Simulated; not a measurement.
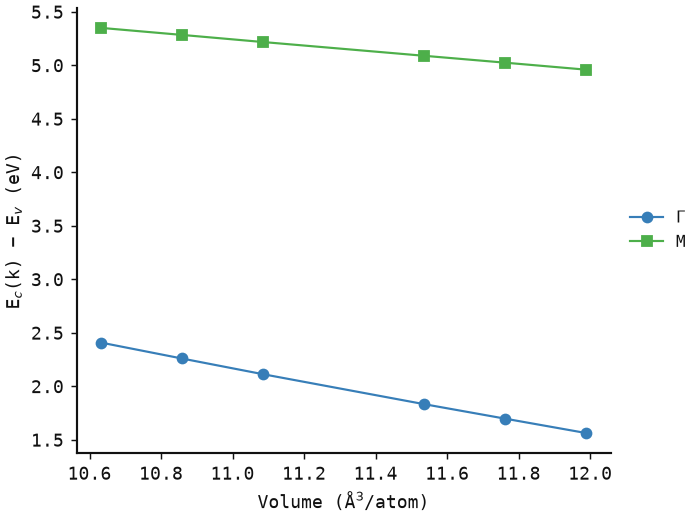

Lowest conduction level at each named k point, counted from the valence-band top at Γ.

System: wurtzite GaN, space group P6_3mc, 4 atoms in the cell. The cell is scaled at fixed shape and fractional positions. At 11.54 Å³/atom, a = 3.201 Å, c = 5.200 Å (hexagonal axes). Level of theory: rPW86-PBE, built-in PAW, no spin polarisation, no spin-orbit coupling, 10×10×5 k mesh, 420 eV cutoff, Fermi-Dirac smearing of 0.05 eV.

### How does each level move from 10.63 Å³/atom to 11.99 Å³/atom?

Γ falls by 0.85 eV and M falls by 0.39 eV.

### Which of these conduction levels is lowest, and does that change?

The lowest is the one at Γ, over the whole range, so among these points the gap stays direct.

### What are the deformation potentials dE/d ln V?

Straight lines against ln V have slopes of −7.0 eV at Γ and −3.2 eV at M.

The values:
| volume | Γ (eV) | M (eV) |
| --- | --- | --- |
| 10.63 Å³/atom | 2.41 | 5.35 |
| 10.86 Å³/atom | 2.26 | 5.28 |
| 11.08 Å³/atom | 2.11 | 5.22 |
| 11.54 Å³/atom | 1.83 | 5.09 |
| 11.76 Å³/atom | 1.70 | 5.02 |
| 11.99 Å³/atom | 1.56 | 4.96 |

The PAW data sets were made with another functional. LDA, GGA and most meta-GGA functionals understate gaps.

Timing: 6 timed runs behind this (rPW86-PBE single point; inputs of 4 atoms) needed 1.5 to 2.1 s of wall time each (median 1.8 s), on 2 threads of Intel Xeon Platinum 8559C (Emerald Rapids). Launch command: `dft run input.yaml --threads 2 --pin off --max-ram 5120MiB --backend cpu --events-out ev --progress --plain --runs-dir out`. The hosts were shared, and the program was a development build.
